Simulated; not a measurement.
# RbGdS2: what the fields show

Input

```
crystal:
  lattice:
    - [2.0953043501, 1.2097245306, 7.7830445445]
    - [-2.0953043501, 1.2097245306, 7.7830445445]
    - [0.0, -2.4194490611, 7.7830445445]
  atoms:
    - { symbol: Rb, position: [0.0, 0.0, 0.0] }
    - { symbol: Gd, position: [0.5, 0.5, 0.5] }
    - { symbol: S, position: [0.232, 0.232, 0.232] }
    - { symbol: S, position: [0.768, 0.768, 0.768] }
kpoints:
  mp_grid: { grid: [8, 8, 8] }
scf:
  occupations: { method: fermi_dirac, width: 0.1 }
hamiltonian:
  xc: pbe
  pseudopotentials: { kind: paw }
output:
  forces: true
  stress: true
  eigenvalues: true
  write_density: true
  write_potential: true
  elf: true
  volumetric_format: npy
```

Launched as:

```sh
dft run input.yaml --threads 2 --pin off --max-ram 6144MiB --backend cpu --events-out ev --progress --plain --runs-dir out
```

Below, planes, directions and counts refer to the conventional cell (a = 4.19 Å, b = 4.19 Å, c = 23.35 Å, α = 90.00°, β = 90.00°, γ = 120.00°).

Space group R-3m; not relaxed (largest force 0.4 eV/Å); computed pressure about −2 GPa in this cell; computed without spin polarisation.

Theory: DFT, PBE, PAW with the program's default frozen-core files, scalar-relativistic.

In a PAW calculation such maps are meaningful between the atoms, not at the nuclei.

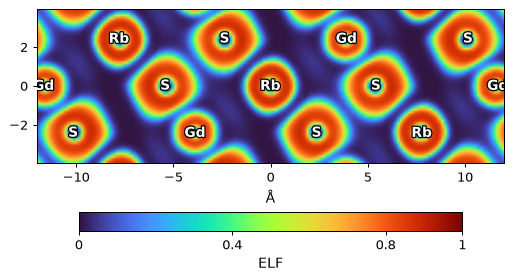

Figure 1. ELF on the (110) plane of the conventional cell.

**Interpret the plot.**

The plane passes through Rb, Gd and S nuclei. Gd–S (2.86 Å): the ELF peaks at about 0.85 in the valence shell of S, 0.9 Å from its nucleus, and drops to about 0.15 between the two atoms: no localised pair shows between them. Rb–S (3.38 Å): the ELF peaks at about 0.85 in the valence shell of S, 0.9 Å from its nucleus, and drops to about 0.05 between the two atoms; no localised pair shows between them. The features right at Rb and Gd lie inside the PAW spheres, where the map follows smoothed inner orbitals and isn't to be read closely.

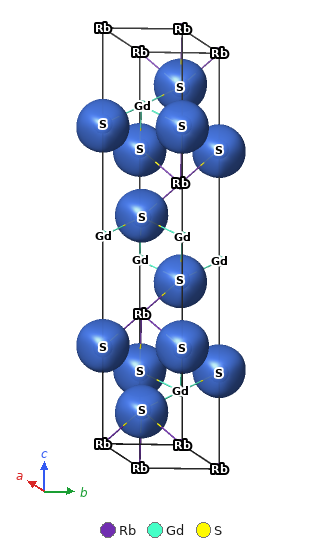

Figure 2. Isosurface of the electron localisation function at 0.65 (blue), seen at an oblique angle. Only the valence region is drawn (cores and ρ < 0.01 e/Å³ removed). Sticks mark near contacts.

**Where are the electrons localised?**

The surface consists of six regions wrapped around S (the valence shell of each), counted in one cell of 12 atoms. Any copies at cell faces, edges or corners count once.

**Does the calculation make it a metal, or give it a gap?**

It has no gap at the Fermi level in this calculation; for some compounds with open d or f shells that is a failure of the functional, or of the magnetic order tried, and not a property.

The run behind this (4 atoms in its input) took 5.3 s on 2 threads of Intel Xeon 6975P-C (Granite Rapids), with a peak memory of 0.53 GiB. The host was shared with other jobs. The program was a development build.
